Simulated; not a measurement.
A periodic structure is given below.

```
W
1.0
     4.01103    0.00000    0.00000
     0.00000    4.01103    0.00000
     0.00000    0.00000    4.01103
W
4
Direct
  0.00000 0.00000 0.00000
  0.00000 0.50000 0.50000
  0.50000 0.00000 0.50000
  0.50000 0.50000 0.00000
```

Give a crystallographic description of this input.

The element is tungsten. Space group Fm-3m (No. 225), lattice face-centred cubic. The structure is of the kind named face-centred cubic (Cu type). The cell holds four atoms. The W atoms are each bonded to twelve W in a cuboctahedral arrangement at 2.84 Å. The bonds build a three-dimensional framework.

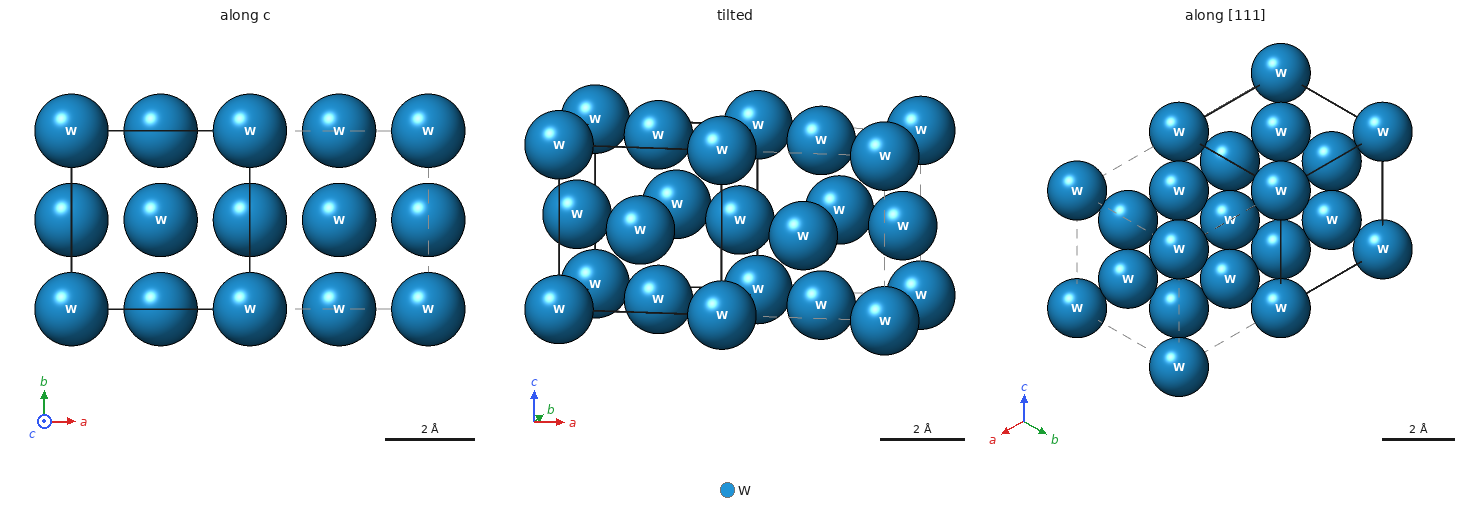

Spheres-only representation of a periodic structure, projected along the c axis, slightly off an axis and along [111]. The drawing covers 2×1×1 cells, and the solid lines enclose one conventional unit cell.

The structure was taken from a measured structure from the Crystallography Open Database. The cell was then strained or its atoms displaced on purpose. It was run through an electronic-structure code as a DFT input.

At this level of theory the run's own cell isn't at rest (compressed, at 6 GPa), so its distances can differ from those at equilibrium, the more so the softer the solid.

Time and hardware: the PBE single point behind this took 14 s of wall time on one thread of Arm Neoverse V2, with a peak memory of 0.59 GiB. The command was `dft run input.yaml --threads 1 --pin off --max-ram 2560MiB --backend cpu --events-out ev --progress --plain --runs-dir out`. The host was shared with other jobs. The program was a development build.
